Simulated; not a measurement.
## Mending a single-point calculation on InGaN2

System: InGaN2 (8 atoms in the cell).
Method of the first run: DFT, PBE, plane waves, PAW, PAW set soft_1, Ueff = 30 eV on Ga f.

The structure derives from a Materials Project entry. Text and figures count atoms from 1; the logs count them from 0 in places.

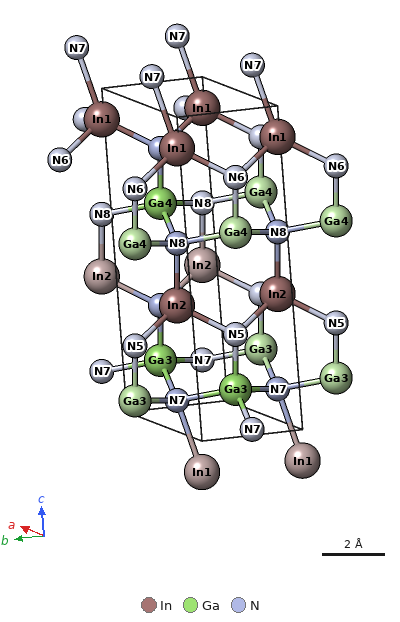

The structure (ball-and-stick view of the cell of the calculation, set on other vectors, seen at an oblique angle; neighbours outside the cell are drawn fainter; atoms are numbered from 1 in the order of the input). An atom can appear more than once, as a periodic image. Near neighbours in the periodic cell (some may lie outside the picture): In has 4 N at 2.13 to 2.47 Å; Ga has 4 N at 1.95 to 2.05 Å; N has 1 Ga at 1.95 Å and 3 In at 2.13 Å; N has 3 Ga at 2.05 Å and 1 In at 2.20 to 2.47 Å.

### The input, the first run
```yaml
crystal:
  lattice:
    - [-3.396401974, 0.0, 0.0]
    - [-1.698200987, -2.941370391, 0.0]
    - [-1.1321339913, 0.0, 11.1221139203]
  atoms:
    - { symbol: In, position: [-0.0329093849, 0.0, 0.0987281547] }
    - { symbol: In, position: [-0.1995760516, 0.0, 0.5987281547] }
    - { symbol: Ga, position: [0.3841301463, 0.6666666667, 0.847609561] }
    - { symbol: Ga, position: [0.550796813, 0.6666666667, 0.347609561] }
    - { symbol: "N", position: [0.4424568621, 0.6666666667, 0.6726294138] }
    - { symbol: "N", position: [0.6091235287, 0.6666666667, 0.1726294138] }
    - { symbol: "N", position: [-0.3004107901, 0.0, 0.9012323704] }
    - { symbol: "N", position: [-0.1337441235, 0.0, 0.4012323704] }
basis:
  ecutwfc: 520.0
kpoints:
  mp_grid: { grid: [11, 11, 3] }
hamiltonian:
  xc: pbe
  pseudopotentials: { kind: paw, paw: { folder: soft_1 } }
  hubbard: { sites: [{ species: Ga, l: f, u_eff: 30.0 }] }
scf:
  occupations: { method: gaussian, width: 0.03 }
  max_iter: 100
output:
  forces: true
  eigenvalues: true
  stress: true
```

Launched with:
```bash
dft run input.yaml --threads 2 --pin off --max-ram 4096MiB --backend cpu --events-out ev --progress --plain --runs-dir out
```

Hardware: 2 threads of Arm Neoverse N1, 98 GiB of memory available, shared host.

### Output (the first run)
```
Error: inconsistent input (hamiltonian.hubbard.sites[].l, hamiltonian.hubbard.sites[].shell): the file of Ga doesn't list 4f, and it can't be added: PBE doesn't bind the shell 4f of the free atom, whose level lies at +1.02 eV. Type an atom or ion with it (hamiltonian.pseudopotentials.projection_atoms), take another file or name another shell
```

> Diagnose this run and give a change of the input that cures it.

A setting was made wrong on purpose: a U on a shell that isn't there (`hamiltonian.hubbard`). The program refused the input: “inconsistent input (hamiltonian.hubbard.sites[].l, hamiltonian.hubbard.sites[].shell): the file of Ga doesn't list 4f, and it can't be added: PBE doesn't bind the shell 4f of the free atom, whose level lies at +1.02 eV …”

A run of the same system that converges differs from this input as follows (lines with − go, lines with + come):
```diff
-  hubbard: { sites: [{ species: Ga, l: f, u_eff: 30.0 }] }
-  max_iter: 100
+  write_density: true
+  write_potential: true
+  elf: true
+  volumetric_format: npy
```

### Output, shortened to warnings, some set-up lines, iterations and results (the second run)
```
Basis set: ecut = 520 eV, 2995 PW (Γ), exchange–correlation on 54×54×180 points (8 copies of the dense FFT grid, shifted against one another)
Symmetry: 1 space group operations
k-points: 182 of 363 (time reversal used)
Initial density: superposition of atomic densities (chi_scale 0.1, normalization cell, long waves kept (reshape's long-wave potential 0.07 eV rms))
[...]
SCF iter   1: F=—  HF=-20300.281603 eV  |F-HF|=—  |Δ(HF+E_count)|=         —  Δρ=8.58e-2  dr2=8.86e0  ethr=3.10e-3  ⟨swp⟩=6.1  Hψ=29869  notcnv=0
SCF iter   2: F=—  HF=-20298.510710 eV  |F-HF|=—  |Δ(HF+E_count)|=    1.77e0  Δρ=4.14e-2  dr2=1.95e0  ethr=3.10e-3  ⟨swp⟩=2.1  Hψ=12068  notcnv=0  defer=593
SCF iter   3: F=—  HF=-20298.065831 eV  |F-HF|=—  |Δ(HF+E_count)|=   4.45e-1  Δρ=7.85e-3  dr2=6.30e-2  ethr=2.71e-3  ⟨swp⟩=2.0  Hψ=10461  notcnv=0  defer=593
SCF iter   4: F=—  HF=-20298.070829 eV  |F-HF|=—  |Δ(HF+E_count)|=   5.00e-3  Δρ=3.09e-3  dr2=6.84e-3  ethr=8.75e-5  ⟨swp⟩=2.1  Hψ=16556  notcnv=0  defer=584
SCF iter   5: F=—  HF=-20298.068872 eV  |F-HF|=—  |Δ(HF+E_count)|=   1.96e-3  Δρ=1.01e-3  dr2=1.42e-3  ethr=9.50e-6  ⟨swp⟩=2.0  Hψ=14847  notcnv=0  defer=584
SCF iter   6: F=—  HF=-20298.069806 eV  |F-HF|=—  |Δ(HF+E_count)|=   9.34e-4  Δρ=2.92e-4  dr2=1.29e-4  ethr=1.98e-6  ⟨swp⟩=2.0  Hψ=14100  notcnv=0  defer=584
SCF iter   7: F=—  HF=-20298.069930 eV  |F-HF|=—  |Δ(HF+E_count)|=   1.24e-4  Δρ=7.99e-5  dr2=8.38e-6  ethr=1.78e-7  ⟨swp⟩=2.0  Hψ=13418  notcnv=0  defer=584
SCF iter   8: F=—  HF=-20298.069950 eV  |F-HF|=—  |Δ(HF+E_count)|=   2.04e-5  Δρ=2.00e-5  dr2=5.21e-7  ethr=1.16e-8  ⟨swp⟩=2.0  Hψ=13447  notcnv=0  defer=584
SCF iter   9: F=—  HF=-20298.069951 eV  |F-HF|=—  |Δ(HF+E_count)|=   5.21e-7  Δρ=1.03e-5  dr2=7.52e-8  ethr=1.39e-10  ⟨swp⟩=15.2  Hψ=62711  notcnv=0
SCF iter  10: F=-20298.069951 eV  HF=-20298.069951 eV  |F-HF|=5.28e-9  |Δ(HF+E_count)|=   4.98e-8  Δρ=3.99e-6  dr2=1.51e-8  ethr=1.04e-10  ⟨swp⟩=8.0  Hψ=49952  notcnv=0
SCF 1 converged in 10 iterations: F = -20298.069951 eV  dr2 = 1.51e-8
SCF converged after 10 iterations
Free energy (F): -20298.069951 eV
Harris-Foulkes:  -20298.069951 eV  (|F-HF|=5.28e-9)
Internal energy: -20298.069941 eV  (E = F + TS)
E sigma→0 (E₀):  -20298.069946 eV
Entropy (-TS):   -0.000010 eV (-0.001 meV/atom)
Fermi energy:    9.330363 eV
--- Per-component energies (eV) ---
  E_band       = -45.104138
  E_kinetic    = 1168.064583
  E_local      = -5356.279369  (includes V_loc(G=0)·N_el)
  E_nonlocal   = 618.247251
  E_hartree    = 2791.544381
  E_xc         = -644.262616
  E_vxc        = -584.927714  (∫ρ·V_xc dr)
  E_paw        = -12928.061234  (= ΣΔE_a)
  E_vpaw       = -1473.300473  (= ΣTr[D̂ρ^β])
  E_aug_tail   = -0.000247  (compensation charges beyond the density's cutoff)
  E_ewald      = -5947.322691
  E_smearing   = -0.000010  (= −TS)
  E_closure    = 0.000000  (closes the sum)
  Σ components = -20298.069951   (vs F -20298.069951, Δ=0.00e0)
--- Forces (eV/Å), atoms counted from 1 ---
  atom   1  In     0.59189642    -0.14717431    -0.45914936
  atom   2  In    -0.01168430     0.00373243     0.12520262
  atom   3  Ga    -0.05460971     0.29762148    -0.12398797
  atom   4  Ga     0.04823784     0.03341759     0.15167637
  atom   5  N     -0.04394464    -0.02893079    -0.14093111
  atom   6  N      0.14972909     0.12678699    -0.00754510
  atom   7  N     -0.67965988    -0.29912093     0.54800585
  atom   8  N      0.00002787     0.01366140    -0.09324585
  max |Σ_I F_I| component: 2.55e-5 eV/Å
--- Stress (GPa, compression-positive) ---
       -2.806212       0.313241       3.172227
        0.313241      -0.004917       0.343300
        3.172227       0.343300      -0.399635
  P = ⅓ Tr σ = -1.0703 GPa (-10.703 kbar)
```

### The two runs side by side

| quantity | the first run | the second run |
| --- | --- | --- |
| outcome | refused | converged |
| free energy per atom (eV) | – | −2537.2587 |
| gap on the mesh (eV) | – | 0.09 |
| pressure (GPa) | – | −1.07 |
| volume per atom (Å³) | – | 13.89 |
| largest force (eV/Å) | – | 0.923 |
| SCF iterations | – | 10 |
| irreducible k-points | – | 182 |
| plane waves at Γ | – | 2995 |
